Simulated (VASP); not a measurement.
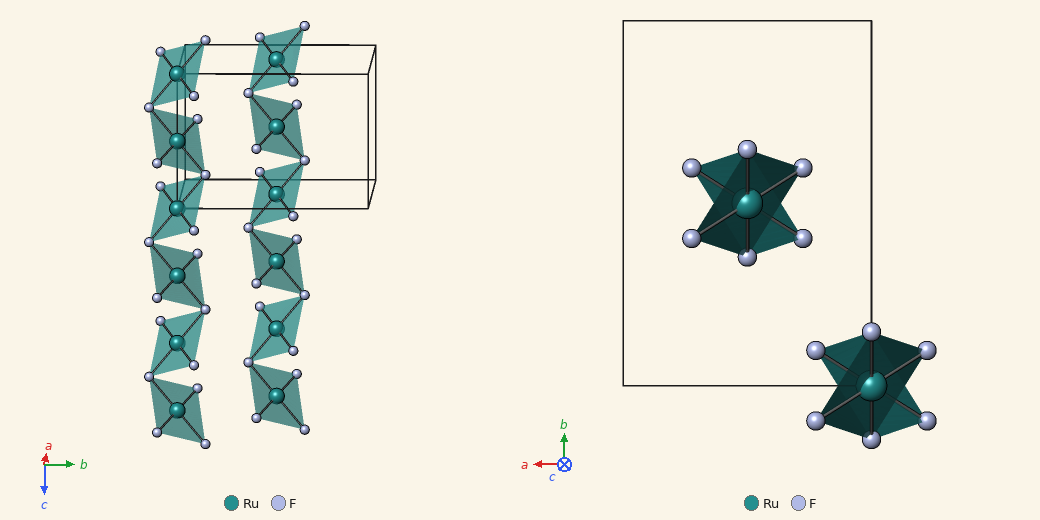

Polyhedra are drawn about Ru (bonds: F–Ru below 2.3 Å); other atoms are plain spheres. Two views of the same piece.

System RuF₃ (space group C2/c, No. 15); source of the atomic positions: a cell listed in the Materials Project, as set up for an electronic-structure calculation.

Sharing among the drawn polyhedra:

```tsv
site	polyhedron	corner-sharing neighbours	edge-sharing	face-sharing	bond (Å)
Ru	RuF4 square	2	0	0	1.90–2.05
```

They form chains of corner-sharing squares along [001].

Timing: the PBE single point behind this (8 atoms in its input) took 4.7 min on one MPI rank of AMD EPYC 9R45 (Zen 5). The command was `mpirun -np 1 vasp_std > vasp.out`. The host was shared with other jobs, which can slow a run.
